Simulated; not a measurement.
## SnWO₄: band-structure calculation (part 1 of 2)

SnWO₄ (24 atoms in the cell), computed with DFT PBEsol, spin-orbit coupling, plane waves, PAW.

The structure derives from an entry of the Crystallography Open Database.

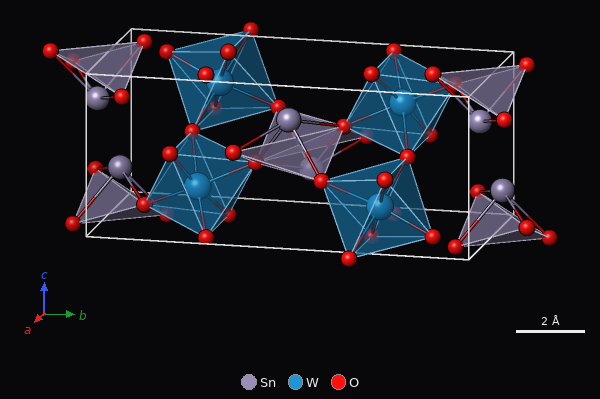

Figure 1. The structure as given in the input (polyhedral view of the cell of the calculation, seen slightly off an axis; polyhedra are completed across the faces of the cell). An atom can appear more than once, as a periodic image.

**The input**
```yaml
crystal:
  lattice:
    - [5.5945466904, 0.0, 0.0]
    - [0.0, 11.7026774971, 0.0]
    - [0.0, 0.0, 4.9879710213]
  atoms:
    - { symbol: Sn, position: [0.25, 0.0, 0.2191658151] }
    - { symbol: Sn, position: [0.25, 0.5, 0.2808341849] }
    - { symbol: Sn, position: [0.75, 0.0, 0.7808341849] }
    - { symbol: Sn, position: [0.75, 0.5, 0.7191658151] }
    - { symbol: W, position: [0.6539450648, 0.25, 0.25] }
    - { symbol: W, position: [0.8460549352, 0.75, 0.25] }
    - { symbol: W, position: [0.3460549352, 0.75, 0.75] }
    - { symbol: W, position: [0.1539450648, 0.25, 0.75] }
    - { symbol: O, position: [0.3656761843, 0.2972632342, 1.0009941531] }
    - { symbol: O, position: [0.1343238157, 0.7027367658, 1.0009941531] }
    - { symbol: O, position: [0.3656761843, 0.2027367658, 0.4990058469] }
    - { symbol: O, position: [0.1343238157, 0.7972632342, 0.4990058469] }
    - { symbol: O, position: [0.6343238157, 0.7027367658, -0.0009941531] }
    - { symbol: O, position: [0.8656761843, 0.2972632342, -0.0009941531] }
    - { symbol: O, position: [0.6343238157, 0.7972632342, 0.5009941531] }
    - { symbol: O, position: [0.8656761843, 0.2027367658, 0.5009941531] }
    - { symbol: O, position: [0.0938995296, 0.395560407, 0.6001484524] }
    - { symbol: O, position: [0.4061004704, 0.604439593, 0.6001484524] }
    - { symbol: O, position: [0.0938995296, 0.104439593, 0.8998515476] }
    - { symbol: O, position: [0.4061004704, 0.895560407, 0.8998515476] }
    - { symbol: O, position: [0.9061004704, 0.604439593, 0.3998515476] }
    - { symbol: O, position: [0.5938995296, 0.395560407, 0.3998515476] }
    - { symbol: O, position: [0.9061004704, 0.895560407, 0.1001484524] }
    - { symbol: O, position: [0.5938995296, 0.104439593, 0.1001484524] }
basis:
  ecutwfc: 420
kpoints:
  mp_grid: { grid: [6, 4, 6] }
  band_path:
    path:
      - [[0.0, 0.0, 0.0], [0.5, 0.0, 0.0], [0.5, 0.5, 0.0], [0.0, 0.5, 0.0], [0.0, 0.0, 0.0], [0.0, 0.0, 0.5], [0.5, 0.0, 0.5], [0.5, 0.5, 0.5], [0.0, 0.5, 0.5], [0.0, 0.0, 0.5]]
      - [[0.5, 0.0, 0.0], [0.5, 0.0, 0.5]]
      - [[0.0, 0.5, 0.0], [0.0, 0.5, 0.5]]
      - [[0.5, 0.5, 0.0], [0.5, 0.5, 0.5]]
    npoints: 10
hamiltonian:
  xc: pbesol
scf:
  occupations: { method: gaussian, width: 0.02 }
output:
  forces: true
  stress: true
  eigenvalues: true
  populations: true
  dos: { projected: true, de: 0.02 }
  bader: false
  write_density: true
  write_potential: true
  elf: true
  volumetric_format: npy
magnetization:
  noncollinear: true
  spin_orbit: true
```

Machine: 8 threads of AMD EPYC (Zen 4), 64 GiB of memory available, shared host.

Launch command:
```bash
dft run input.yaml --threads 8 --pin off --max-ram 22528MiB --backend cpu --events-out ev --progress --plain --runs-dir out
```

**The program's output**
```
Engine: dft, x86_64-unknown-linux-gnu
Pseudopotentials: kind: paw_fr
Pseudopotential: Sn, paw_fr, valence charge 14, recommended cutoff 420 eV (normal), Sn.paw#standard-fr
Pseudopotential: W, paw_fr, valence charge 14, recommended cutoff 420 eV (normal), W.paw#standard-fr
Pseudopotential: O, paw_fr, valence charge 6, recommended cutoff 420 eV (normal), O.paw#standard-fr
Functional definition: PBEsol
  exchange = pbesol_x
  correlation = pbesol_c
non-collinear run that drives no moment, with spin-orbit: no starting moment large enough to seed its density (crystal.atoms[].spin), no starting occupations that ask for one, no magnetisation constraint and no magnetic field, so the semilocal B_xc is pinned to zero
Crystal: 24 atoms, lattice volume = 326.568 Å³
Basis set: ecut = 420 eV, 6397 PW (Γ), exchange–correlation on 80×160×72 points (8 copies of the dense FFT grid, shifted against one another)
Bands: 256, of which v1, the nominal top of the filled ones, is band 208 counted from 1 (207 counted from 0)
Symmetry: 8 space group operations + 8 with time reversal
Magnetic group: BNS 52.306 (UNI 404), of the structure as read, at distance tolerance 6.9e-5 Å
k-points: 48 of 144
Projection manifold: j_resolved (fully-relativistic pseudo-atomic orbitals)
Non-local potential: Sn, projectors of the file, l = 0: 2, l = 1: 4, l = 2: 4, l = 3: 4
Non-local potential: W, projectors of the file, l = 0: 3, l = 1: 4, l = 2: 4, l = 3: 2
Non-local potential: O, projectors of the file, l = 0: 2, l = 1: 4, l = 2: 2
PAW form: soft (Blöchl's): semilocal exchange-correlation on the pseudo side does not see the compensation charge
PAW frozen core: Sn, regenerated for the run's functional, and the local potential with it (the file was generated under x = pbe(κ = 0.804, μ = 0.2195149727645171), c = pbe(β = 0.06672455060314922))
PAW frozen core: W, regenerated for the run's functional, and the local potential with it (the file was generated under x = pbe(κ = 0.804, μ = 0.2195149727645171), c = pbe(β = 0.06672455060314922))
PAW frozen core: O, regenerated for the run's functional, and the local potential with it (the file was generated under x = pbe(κ = 0.804, μ = 0.2195149727645171), c = pbe(β = 0.06672455060314922))
PAW one-centre angular grid: Sn, 590 points (default); XC on 64 Gauss nodes
PAW one-centre angular grid: W, 590 points (default); XC on 64 Gauss nodes
PAW one-centre angular grid: O, 110 points (default); XC on 64 Gauss nodes
Initial density: superposition of atomic densities (chi_scale 0.1, normalization cell, long waves kept (reshape's long-wave potential 0.24 eV rms))
Initial wavefunctions: pseudopotential atomic-orbital guess
Functional: x = pbesol(κ = 0.804, μ = 0.12345679012345678), c = pbesol(β = 0.046)
SCF iter   1: F=—  HF=-73919.853990 eV  |F-HF|=—  |Δ(HF+E_count)|=         —  Δρ=9.16e-2  dr2=4.17e1  dr2_m=0.00e0 (ungated)  ethr=3.10e-3  |M|=0.00e0 ∫|m|=0.00e0 μB  |m|>n=0.0e0 m-floor=0.0e0 τ_xc=0.0e0  β_m=0.30  ⟨swp⟩=6.0  Hψ=29385  notcnv=0  defer=360
preconditioner: auto → Resta (q_TF=auto, 2.531 Å⁻¹)  ε∞=4.0  [insulator: Δε(μ)=3.186 eV  Ē_g=15.621 eV  σ=0.020 eV  W_gap=1.00  n_scr=84 (ndim 8)  ℏωp=27.3 eV  f_vac=0.000  D(μ)=0.00/eV (n_scr^D=0)  ε∞_Penn≈4.0]
spin=Noncollinear: Resta preconditioning applied to the charge; magnetization (m_x, m_y, m_z) channels mix plain (no charge-response kernel on spin).
SCF iter   2: F=—  HF=-73911.721604 eV  |F-HF|=—  |Δ(HF+E_count)|=    8.13e0  Δρ=4.61e-2  dr2=9.94e0  dr2_m=0.00e0 (ungated)  ethr=3.10e-3  |M|=0.00e0 ∫|m|=0.00e0 μB  |m|>n=0.0e0 m-floor=0.0e0 τ_xc=0.0e0  β_m=0.40  ⟨swp⟩=3.0  Hψ=10249  notcnv=0  defer=1982
SCF iter   3: F=—  HF=-73909.474765 eV  |F-HF|=—  |Δ(HF+E_count)|=    2.25e0  Δρ=2.12e-2  dr2=1.22e0  dr2_m=0.00e0 (ungated)  ethr=3.10e-3  |M|=0.00e0 ∫|m|=0.00e0 μB  |m|>n=0.0e0 m-floor=0.0e0 τ_xc=0.0e0  β_m=0.55  ⟨swp⟩=3.7  Hψ=11691  notcnv=0  defer=1982
SCF iter   4: F=—  HF=-73909.186540 eV  |F-HF|=—  |Δ(HF+E_count)|=   2.88e-1  Δρ=6.89e-3  dr2=2.12e-1  dr2_m=0.00e0 (ungated)  ethr=5.86e-4  |M|=0.00e0 ∫|m|=0.00e0 μB  |m|>n=0.0e0 m-floor=0.0e0 τ_xc=0.0e0  β_m=0.62  ⟨swp⟩=3.4  Hψ=11455  notcnv=0  defer=1990
SCF iter   5: F=—  HF=-73909.158969 eV  |F-HF|=—  |Δ(HF+E_count)|=   2.76e-2  Δρ=4.43e-3  dr2=5.69e-2  dr2_m=0.00e0 (ungated)  ethr=1.02e-4  |M|=0.00e0 ∫|m|=0.00e0 μB  |m|>n=0.0e0 m-floor=0.0e0 τ_xc=0.0e0  β_m=0.56  ⟨swp⟩=2.8  Hψ=8377  notcnv=0  defer=1990
SCF iter   6: F=—  HF=-73909.151924 eV  |F-HF|=—  |Δ(HF+E_count)|=   7.05e-3  Δρ=1.16e-3  dr2=4.55e-3  dr2_m=0.00e0 (ungated)  ethr=2.74e-5  |M|=0.00e0 ∫|m|=0.00e0 μB  |m|>n=0.0e0 m-floor=0.0e0 τ_xc=0.0e0  β_m=0.78  ⟨swp⟩=2.1  Hψ=7891  notcnv=0  defer=1988
SCF iter   7: F=—  HF=-73909.154382 eV  |F-HF|=—  |Δ(HF+E_count)|=   2.46e-3  Δρ=4.81e-4  dr2=1.28e-3  dr2_m=0.00e0 (ungated)  ethr=2.19e-6  |M|=0.00e0 ∫|m|=0.00e0 μB  |m|>n=0.0e0 m-floor=0.0e0 τ_xc=0.0e0  β_m=0.79  ⟨swp⟩=2.2  Hψ=8435  notcnv=0  defer=1980
SCF iter   8: F=—  HF=-73909.154288 eV  |F-HF|=—  |Δ(HF+E_count)|=   9.45e-5  Δρ=9.42e-5  dr2=2.99e-5  dr2_m=0.00e0 (ungated)  ethr=6.16e-7  |M|=0.00e0 ∫|m|=0.00e0 μB  |m|>n=0.0e0 m-floor=0.0e0 τ_xc=0.0e0  β_m=0.89  ⟨swp⟩=2.0  Hψ=7644  notcnv=0  defer=1980
SCF iter   9: F=—  HF=-73909.154259 eV  |F-HF|=—  |Δ(HF+E_count)|=   2.89e-5  Δρ=3.68e-5  dr2=7.53e-6  dr2_m=0.00e0 (ungated)  ethr=1.44e-8  |M|=0.00e0 ∫|m|=0.00e0 μB  |m|>n=0.0e0 m-floor=0.0e0 τ_xc=0.0e0  β_m=0.95  ⟨swp⟩=2.0  Hψ=10332  notcnv=0  defer=1980
SCF iter  10: F=-73909.154259 eV  HF=-73909.154259 eV  |F-HF|=6.32e-8  |Δ(HF+E_count)|=   4.55e-7  Δρ=4.66e-6  dr2=8.84e-8  dr2_m=0.00e0 (ungated)  ethr=4.81e-11  |M|=0.00e0 ∫|m|=0.00e0 μB  |m|>n=0.0e0 m-floor=0.0e0 τ_xc=0.0e0  ⟨swp⟩=16.5  Hψ=55287  notcnv=0
SCF 1 converged in 10 iterations: F = -73909.154259 eV  dr2 = 8.84e-8
  greatest PAW one-centre occupation: 1.000 electrons in one spin orbital (limit 2), on the W atom at site 7 (counted from 0), in its partial waves of l = 0
```

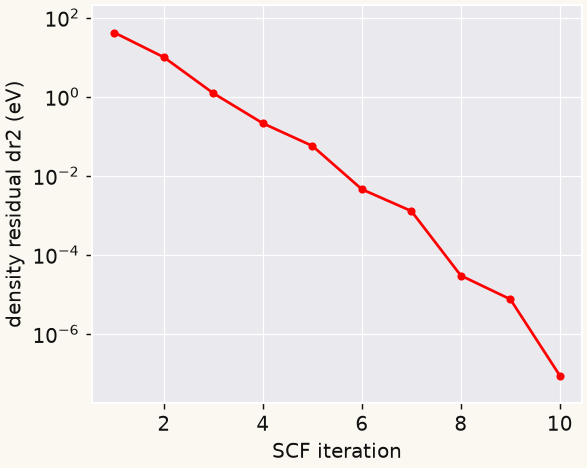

Figure 2. Convergence of the self-consistent field: density residual dr2 against the SCF iteration. The residual falls at every step.

```
NSCF: frozen V_eff on 124 k-points
SCF converged after 10 iterations
Magnetization: |M| = 0.0000 μB,  M = (+0.0000, +0.0000, +0.0000) μB
Absolute magnetization: 0.0000 μB (∫|m|)
  site 0: m = (+0.0000, +0.0000, +0.0000) μB, |m| = 0.0000 μB  (R = 0.90 Å)
  site 1: m = (+0.0000, +0.0000, +0.0000) μB, |m| = 0.0000 μB  (R = 0.90 Å)
  site 2: m = (+0.0000, +0.0000, +0.0000) μB, |m| = 0.0000 μB  (R = 0.90 Å)
  site 3: m = (+0.0000, +0.0000, +0.0000) μB, |m| = 0.0000 μB  (R = 0.90 Å)
  site 4: m = (+0.0000, +0.0000, +0.0000) μB, |m| = 0.0000 μB  (R = 0.75 Å)
  site 5: m = (+0.0000, +0.0000, +0.0000) μB, |m| = 0.0000 μB  (R = 0.75 Å)
  site 6: m = (+0.0000, +0.0000, +0.0000) μB, |m| = 0.0000 μB  (R = 0.75 Å)
  site 7: m = (+0.0000, +0.0000, +0.0000) μB, |m| = 0.0000 μB  (R = 0.75 Å)
  site 8: m = (+0.0000, +0.0000, +0.0000) μB, |m| = 0.0000 μB  (R = 0.75 Å)
  site 9: m = (+0.0000, +0.0000, +0.0000) μB, |m| = 0.0000 μB  (R = 0.75 Å)
  site 10: m = (+0.0000, +0.0000, +0.0000) μB, |m| = 0.0000 μB  (R = 0.75 Å)
  site 11: m = (+0.0000, +0.0000, +0.0000) μB, |m| = 0.0000 μB  (R = 0.75 Å)
  site 12: m = (+0.0000, +0.0000, +0.0000) μB, |m| = 0.0000 μB  (R = 0.75 Å)
  site 13: m = (+0.0000, +0.0000, +0.0000) μB, |m| = 0.0000 μB  (R = 0.75 Å)
  site 14: m = (+0.0000, +0.0000, +0.0000) μB, |m| = 0.0000 μB  (R = 0.75 Å)
  site 15: m = (+0.0000, +0.0000, +0.0000) μB, |m| = 0.0000 μB  (R = 0.75 Å)
  site 16: m = (+0.0000, +0.0000, +0.0000) μB, |m| = 0.0000 μB  (R = 0.78 Å)
  site 17: m = (+0.0000, +0.0000, +0.0000) μB, |m| = 0.0000 μB  (R = 0.78 Å)
  site 18: m = (+0.0000, +0.0000, +0.0000) μB, |m| = 0.0000 μB  (R = 0.78 Å)
  site 19: m = (+0.0000, +0.0000, +0.0000) μB, |m| = 0.0000 μB  (R = 0.78 Å)
  site 20: m = (+0.0000, +0.0000, +0.0000) μB, |m| = 0.0000 μB  (R = 0.78 Å)
  site 21: m = (+0.0000, +0.0000, +0.0000) μB, |m| = 0.0000 μB  (R = 0.78 Å)
  site 22: m = (+0.0000, +0.0000, +0.0000) μB, |m| = 0.0000 μB  (R = 0.78 Å)
  site 23: m = (+0.0000, +0.0000, +0.0000) μB, |m| = 0.0000 μB  (R = 0.78 Å)
Free energy (F): -73909.154259 eV
Harris-Foulkes:  -73909.154259 eV  (|F-HF|=6.32e-8)
Internal energy: -73909.154259 eV  (E = F + TS)
E sigma→0 (E₀):  -73909.154259 eV
Fermi energy:    9.663058 eV
--- Per-component energies (eV) ---
  E_band       = -1476.435530
  E_kinetic    = 5321.910835
  E_local      = -14095.400815  (includes V_loc(G=0)·N_el)
  E_nonlocal   = 632.762315
  E_hartree    = 5978.557554
  E_xc         = -3734.858272
  E_vxc        = -2824.622437  (∫ρ·V_xc dr)
  E_paw        = -52515.540764  (= ΣΔE_a)
  E_vpaw       = -2468.248789  (= ΣTr[D̂ρ^β])
  E_aug_tail   = 0.039079  (compensation charges beyond the density's cutoff)
  E_ewald      = -15499.248088
  E_core_change = 2.623897  (= ΣΔE_core)
  E_smearing   = -0.000000  (= −TS)
  E_closure    = 0.000000  (closes the sum)
  Σ components = -73909.154259   (vs F -73909.154259, Δ=0.00e0)
--- Forces (eV/Å), atoms counted from 1 ---
  atom   1  Sn    -0.00000000     0.00000000    -0.00900106
  atom   2  Sn    -0.00000000     0.00000000     0.00900106
  atom   3  Sn     0.00000000     0.00000000     0.00900106
  atom   4  Sn     0.00000000     0.00000000    -0.00900106
  atom   5  W      0.00809336     0.00000000    -0.00000000
  atom   6  W     -0.00809336     0.00000000     0.00000000
  atom   7  W     -0.00809336     0.00000000     0.00000000
  atom   8  W      0.00809336     0.00000000    -0.00000000
  atom   9  O     -0.00760700    -0.00938628    -0.00673085
  atom  10  O      0.00760700     0.00938628    -0.00673085
  atom  11  O     -0.00760700     0.00938628     0.00673085
  atom  12  O      0.00760700    -0.00938628     0.00673085
  atom  13  O      0.00760700     0.00938628     0.00673085
  atom  14  O     -0.00760700    -0.00938628     0.00673085
  atom  15  O      0.00760700    -0.00938628    -0.00673085
  atom  16  O     -0.00760700     0.00938628    -0.00673085
  atom  17  O      0.00335258    -0.01411215     0.00449707
  atom  18  O     -0.00335258     0.01411215     0.00449707
  atom  19  O      0.00335258     0.01411215    -0.00449707
  atom  20  O     -0.00335258    -0.01411215    -0.00449707
  atom  21  O     -0.00335258     0.01411215    -0.00449707
  atom  22  O      0.00335258    -0.01411215    -0.00449707
  atom  23  O     -0.00335258    -0.01411215     0.00449707
  atom  24  O      0.00335258     0.01411215     0.00449707
  max |Σ_I F_I| component: 6.07e-18 eV/Å
--- Stress (GPa, compression-positive) ---
       -0.186940      -0.000000       0.000000
       -0.000000      -0.204061       0.000000
        0.000000       0.000000      -0.199138
  P = ⅓ Tr σ = -0.1967 GPa (-1.967 kbar)
--- Band table (eV; the first three rows and the last of 48) ---
  k-point 0: bands = ["-66.1093", "-66.1093", "-66.1093", "-66.1093", "-66.1077", "-66.1077", "-66.1077", "-66.1077", "-37.6166", "-37.6166", "-37.6166", "-37.6166", "-37.5983", "-37.5983", "-37.5982", "-37.5982", "-28.0054", "-28.0054", "-28.0054", "-28.0054", "-27.9279", "-27.9279", "-27.9278", "-27.9278", "-27.8731", "-27.8731", "-27.8730", "-27.8730", "-27.8508", "-27.8508", "-27.8507", "-27.8507", "-11.7573", "-11.7573", "-11.7458", "-11.7458", "-11.7362", "-11.7362", "-11.7255", "-11.7255",
      "-11.6934", "-11.6934", "-11.6845", "-11.6845", "-11.6545", "-11.6545", "-11.6538", "-11.6538", "-10.8176", "-10.8176", "-10.7902", "-10.7902", "-10.7747", "-10.7747", "-10.7465", "-10.7465", "-10.7325", "-10.7325", "-10.7058", "-10.7058", "-10.6538", "-10.6538", "-10.6470", "-10.6470", "-10.5828", "-10.5828", "-10.5806", "-10.5806", "-10.5783", "-10.5783", "-10.5766", "-10.5766", "-10.2369", "-10.2369", "-10.1047", "-10.1047", "-9.3792", "-9.3792", "-9.3721", "-9.3721",
      "-9.3092", "-9.3092", "-8.9152", "-8.9152", "-8.8068", "-8.8068", "-8.6977", "-8.6977", "-8.6846", "-8.6846", "-8.5978", "-8.5978", "-8.4952", "-8.4952", "-8.3221", "-8.3221", "-8.2876", "-8.2876", "-8.0136", "-8.0136", "-7.9171", "-7.9171", "-7.7007", "-7.7007", "1.2776", "1.2776", "1.4594", "1.4594", "1.5819", "1.5819", "1.5845", "1.5845", "1.6429", "1.6429", "1.6551", "1.6551", "1.9984", "1.9984", "2.5118", "2.5118",
      "2.6734", "2.6734", "2.7571", "2.7571", "2.8475", "2.8475", "2.9932", "2.9932", "3.1989", "3.1989", "3.2380", "3.2380", "3.8793", "3.8793", "4.1779", "4.1779", "4.4047", "4.4047", "4.5619", "4.5619", "4.6971", "4.6971", "4.7870", "4.7870", "4.9200", "4.9200", "4.9674", "4.9674", "5.0611", "5.0611", "5.1725", "5.1725", "5.2187", "5.2187", "5.2492", "5.2492", "5.4304", "5.4304", "5.5640", "5.5640",
      "5.5977", "5.5977", "5.6220", "5.6220", "5.7556", "5.7556", "5.7675", "5.7675", "5.9425", "5.9425", "6.0063", "6.0063", "6.0795", "6.0795", "6.3066", "6.3066", "6.3175", "6.3175", "6.3420", "6.3420", "6.3990", "6.3990", "6.4964", "6.4964", "6.5567", "6.5567", "6.7780", "6.7780", "6.9297", "6.9297", "6.9725", "6.9725", "7.4185", "7.4185", "7.5195", "7.5195", "7.6244", "7.6244", "7.6491", "7.6491",
      "7.6547", "7.6547", "8.5491", "8.5491", "8.9444", "8.9444", "8.9765", "8.9765", "10.2391", "10.2391", "10.2876", "10.2876", "11.0858", "11.0858", "11.2097", "11.2097", "11.5466", "11.5466", "11.6646", "11.6646", "11.9741", "11.9741", "12.0960", "12.0960", "12.2417", "12.2417", "12.2715", "12.2715", "12.5733", "12.5733", "12.8934", "12.8934", "12.9059", "12.9059", "13.0921", "13.0921", "13.2275", "13.2275", "13.8223", "13.8223",
      "13.8836", "13.8836", "14.6319", "14.6319", "14.7164", "14.7164", "14.8456", "14.8456", "15.6695", "15.6695", "15.9791", "15.9791", "16.0375", "16.0375", "16.1754", "16.1754"]
```

Time and hardware: the PBEsol single point with spin-orbit coupling behind this (24 atoms in its input) took 9.5 min of wall time on 8 threads of AMD EPYC 9R14 (Zen 4). The machine was shared, and the program was a development build.
